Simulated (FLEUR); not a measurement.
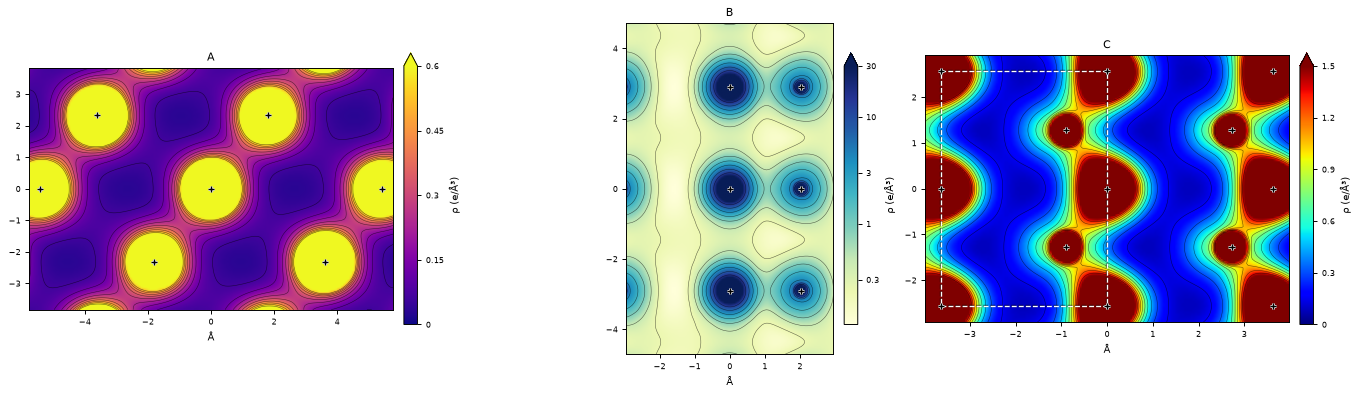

The total electron density of 3 systems, each on a plane through atoms (crosses mark nuclei in the plane).

All numbers below come from Kohn-Sham DFT of a periodic cell, PBE, all-electron (FLEUR MaX-R8.1 (later development tree)).

System 1: BN, the (101) plane of the conventional cell. Space group F-43m; a structure from a database of computed crystals, not necessarily the ambient phase.

```
N B
1.0
     3.62600    0.00000    0.00000
     0.00000    0.00000   -3.62600
     0.00000    3.62600    0.00000
N B
4 4
Direct
  0.25000 0.75000 0.25000
  0.75000 0.75000 0.75000
  0.75000 0.25000 0.25000
  0.25000 0.25000 0.75000
  0.50000 0.50000 0.00000
  0.00000 0.50000 0.50000
  0.00000 0.00000 0.00000
  0.50000 0.00000 0.50000
```

System 2: TaN, the (010) plane of the conventional cell. Space group P-62m.

```
CELL_PARAMETERS angstrom
5.19600 0.00000 0.00000
-2.59800 4.49987 0.00000
0.00000 0.00000 2.91100
ATOMIC_POSITIONS crystal
Ta 0.00000 0.00000 0.00000
Ta 0.66667 0.33333 0.50000
Ta 0.33333 0.66667 0.50000
N 0.00000 0.39285 0.00000
N 0.60715 0.60715 0.00000
N 0.39285 0.00000 0.00000
```

System 3: SbAs, the (110) plane of the conventional cell. Space group R-3m.

```
CELL_PARAMETERS angstrom
4.02550 0.00000 0.00000
-2.01275 3.48619 0.00000
0.00000 0.00000 10.83700
ATOMIC_POSITIONS crystal
Sb 0.33333 0.66667 0.16667
Sb 0.00000 0.00000 0.50000
Sb 0.66667 0.33333 0.83333
As 0.00000 0.00000 0.00000
As 0.66667 0.33333 0.33333
As 0.33333 0.66667 0.66667
```

**Match each panel to its system.**

Panel A is system 3, SbAs: the plane holds Sb and As. Sb–As (2.94 Å): ρ at the midpoint is about 0.28 e/Å³. Panel B is system 2, TaN: the plane holds Ta and N. Ta–N (2.04 Å): ρ at the midpoint is about 0.87 e/Å³. Panel C is system 1, BN: the plane holds N and B. B–N (1.57 Å): ρ at the midpoint is about 1.4 e/Å³.

Time and hardware: 3 timed runs behind this (PBE single point; inputs of 2 to 6 atoms) needed 46 s to 12 min of wall time each, on one thread of various Arm Neoverse and Intel Xeon processors. Launch command of the longest: `inpgen -f crystal.txt -profile fastHighL; fleur`. The hosts were shared, so the times are rough.
